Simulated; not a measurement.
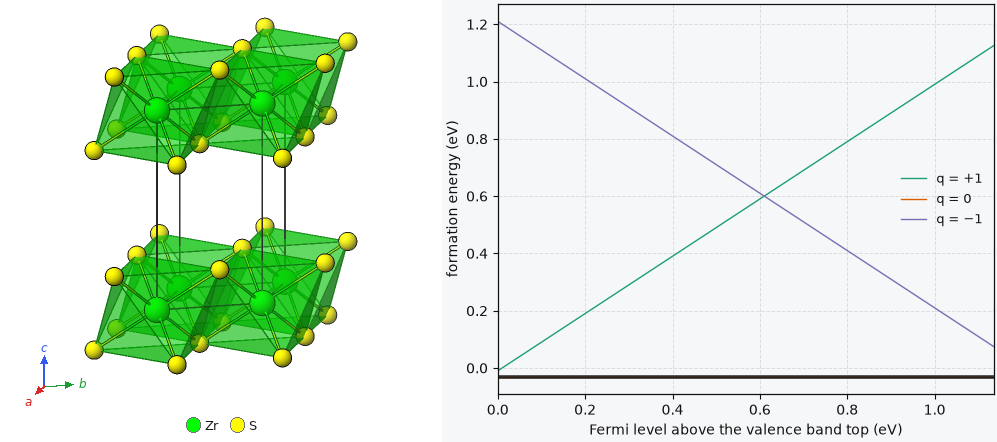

The plot gives the computed formation energy of each charge state against the Fermi level for substitution (removed Zr, added Hf) in ZrS₂. The thick line follows the lowest charge state; the axis spans the host's computed gap. The cell is drawn beside the plot.

Structure:
```xyz
3
Lattice="3.6852 0.0000 0.0000 -1.8426 3.1915 0.0000 0.0000 0.0000 6.7579" Properties=species:S:1:pos:R:3 pbc="T T T"
Zr    0.0000    0.0000    0.0000
S     1.8426    1.0638    5.3097
S     0.0000    2.1277    1.4482
```

Calculation: charge states of a point defect in a periodic supercell, each relaxed, energies over the elements' standard states with the Fermi level at the host's valence band top, point-charge and potential alignment terms added, no band filling term, levels over that top; plane waves with PAW datasets; energies extrapolated to zero smearing. Level: PBE, allowed.

host atoms in supercell 27; wave cutoff 420 eV; k mesh 2×2×2; occupations Gaussian; smearing width 0.01 eV; k shift (0.5, 0.5, 0.5) (mesh steps); start displacement 0.05 Å; defect kind substitution; removed element Zr; added element Hf; defect place (0, 0, 0) (fraction of the host cell vector); host gap 1.135 eV; static dielectric xx yy zz (53.02, 53.02, 3.73).

### At which Fermi levels does the stable charge change?

Of the charges run, 0 is the lowest at every Fermi level in the gap, so no transition level between them lies inside it.

### Which charge is stable in p-type, intrinsic and n-type conditions?

Of the charges run, the lowest is 0 at the valence band top, 0 at mid-gap and 0 at the conduction band bottom, 1.14 eV higher.

### What is the formation energy at mid-gap?

With the Fermi level at mid-gap the formation energy is 0.0 eV against the elements' standard states.

Keep in mind: a crossing between the sampled k points may be missed; bands overlap; charged cell in a neutralising background; coarse k mesh; fractional moment from partly filled bands; narrow smearing for a metal; potential alignment in doubt; random start near the defect, other minima possible; small supercell; starting moments lost.

Wall time of the runs with 27 atoms in the input: PBE single point, 9.1 s; PBE relaxation (3 runs), 2 to 4.8 min each. They ran on 4 threads of Arm Neoverse V1. Launch command: `dft run input.yaml --threads 4 --pin off --max-ram 10240MiB --backend cpu --events-out ev --progress --plain --runs-dir out`. This isn't a like-for-like benchmark. The machines were shared, and the program was a development build.
